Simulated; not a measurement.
# Calculations on Sn

Part 1: Vibrations

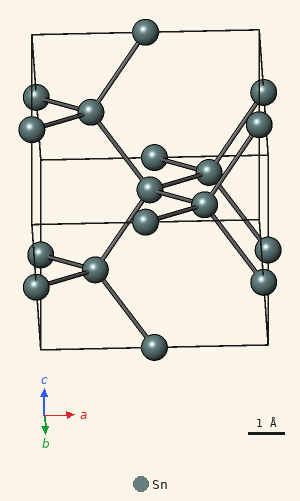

Phonons of a crystal of Sn, space group Fd-3m (No. 227), at the zone centre. A ball-and-stick model of the conventional cell (4 times the calculation's cell), seen from a free direction. Lengths and directions refer to the drawn axes.

These are results of DFT LDA, scalar-relativistic, plane waves, PAW, not measurements. Settings: plane-wave cutoff 420 eV; k-point mesh 12 × 12 × 12; occupations fermi dirac; smearing width 0.15 eV; no spin polarisation.

The frequencies depend somewhat on the k-mesh and the smearing.

> Which optical modes does it have, at what frequencies, and is it stable there?

The calculation's cell holds 2 atoms, so there are 3 optical modes, in 1 level. The optical modes span T₂g. No level is unstable.

| level | symmetry | frequency (cm⁻¹) | activity |
| --- | --- | --- | --- |
| 1 | T₂g | 186 | Raman-active |

The modes drawn as arrows (one member of each degenerate set):

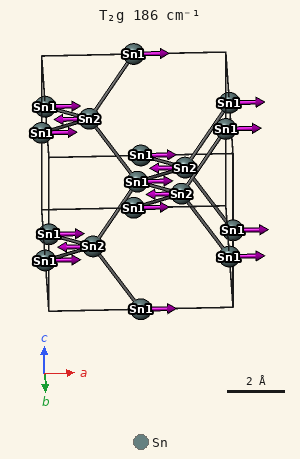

Part 2: One mode

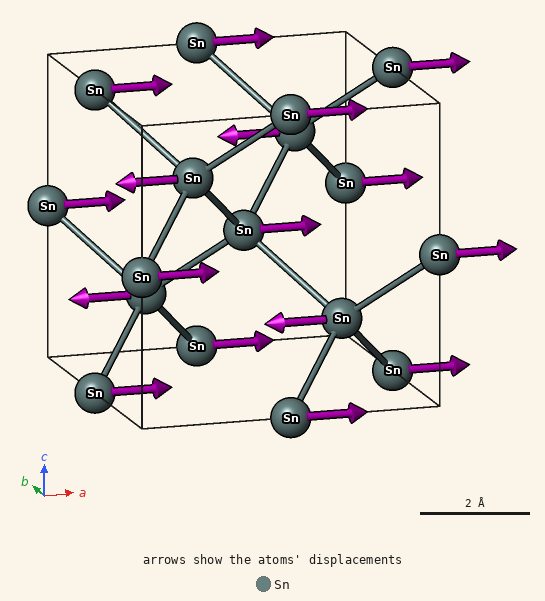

One vibrational mode of crystalline Sn relaxed at 35 GPa at the zone centre. The purple arrows are the displacements of the atoms (eigenvector over the root of the mass), of arbitrary overall length and sign. Style: ball-and-stick. Shown: the conventional cell (4 times the calculation's cell), slightly off an axis. Lengths and directions refer to the drawn axes.

Theory: DFT LDA, scalar-relativistic, plane waves, PAW. (plane-wave cutoff 420 eV; k-point mesh 12 × 12 × 12; occupations fermi dirac; smearing width 0.15 eV; target pressure 35 GPa; no spin polarisation)

The frequencies depend somewhat on the k-mesh and the smearing.

Describe the mode and give its frequency.

This is the T₂g mode (triply degenerate; one member of the set is drawn) at 34.8 meV, the only optical level, Raman-active by symmetry. All motion is along a; atoms of one kind move against one another, with no net shift of their sublattice.

Part 3: Softest mode

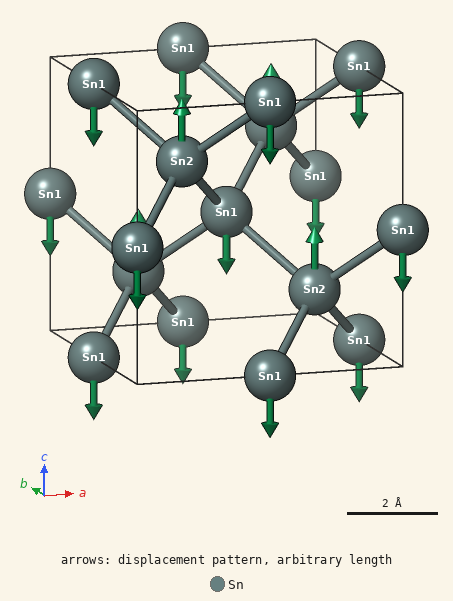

The lowest optical mode of a crystal of Sn relaxed at 7 GPa, space group Fd-3m (No. 227), at the zone centre. The green arrows give the relative displacements of the atoms. The picture is a ball-and-stick view of the conventional cell (4 times the calculation's cell), seen slightly off an axis. Lengths and directions refer to the drawn axes.

All numbers below come from an electronic-structure code, DFT LDA, scalar-relativistic, plane waves, PAW.

Input file:
```yaml
crystal:
  lattice:
    - [0.0, 3.1131190872, 3.1131190872]
    - [3.1131190872, 0.0, 3.1131190872]
    - [3.1131190872, 3.1131190872, 0.0]
  atoms:
    - { symbol: Sn, position: [0.5, 0.5, 0.5] }
    - { symbol: Sn, position: [0.75, 0.75, 0.75] }
basis:
  ecutwfc: 420
kpoints:
  mp_grid: { grid: [12, 12, 12] }
hamiltonian:
  xc: lda
scf:
  occupations: { method: fermi_dirac, width: 0.15 }
output:
  eigenvalues: true
phonons:
  method: dfpt
  eigenvectors: true
```

Run as
```bash
dft run input.yaml --threads 1 --pin off --max-ram 3072MiB --backend cpu --events-out ev --progress --plain --runs-dir out
```

The frequencies depend somewhat on the k-mesh and the smearing.

**Is this crystal at a minimum with respect to the drawn distortion?**

Yes: this softest mode has a real frequency, and so have all others here. That speaks for this wave vector alone: the rest of the zone isn't judged here. This is the T₂g mode (triply degenerate; one member of the set is drawn) at 217 cm⁻¹, the only optical level, Raman-active by symmetry. All motion is along c; atoms of one kind move against one another, with no net shift of their sublattice.

Part 4: Softest mode

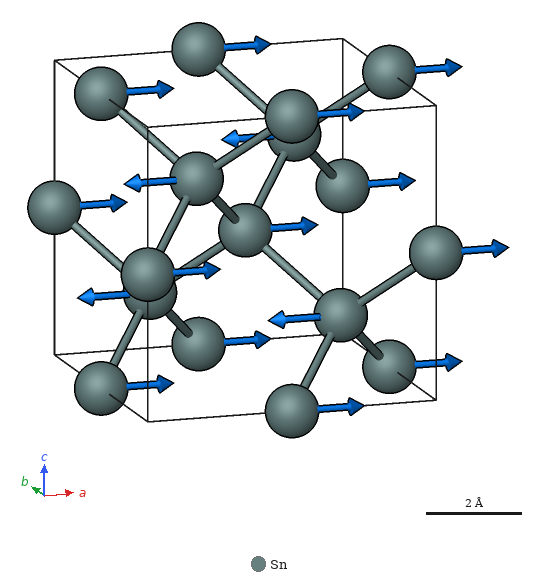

The lowest optical mode of a crystal of Sn at 0.98 times its rest volume, space group Fd-3m (No. 227), at the zone centre. The blue arrows are the displacements of the atoms (eigenvector over the root of the mass), of arbitrary overall length and sign. Style: ball-and-stick. Shown: the conventional cell (4 times the calculation's cell), slightly off an axis. Lengths and directions refer to the drawn axes.

All numbers below come from DFT LDA, scalar-relativistic, plane waves, PAW. Settings: plane-wave cutoff 420 eV; k-point mesh 12 × 12 × 12; occupations fermi dirac; smearing width 0.15 eV; no spin polarisation.

The frequencies depend somewhat on the k-mesh and the smearing.

Q: Is the structure stable against all modes at this point?

A: Yes: this softest mode has a real frequency, and so have all others here. That speaks for this wave vector alone: the rest of the zone isn't judged here. This is the T₂g mode (triply degenerate; one member of the set is drawn) at 191 cm⁻¹, the only optical level, Raman-active by symmetry. All motion is along a; atoms of one kind move against one another, with no net shift of their sublattice.

Time and hardware: 4 timed runs behind this (LDA phonon) needed 27 to 40 s of wall time each, on one thread of AMD EPYC 7R43 (Zen 3). The hosts were shared, and the program was a development build.
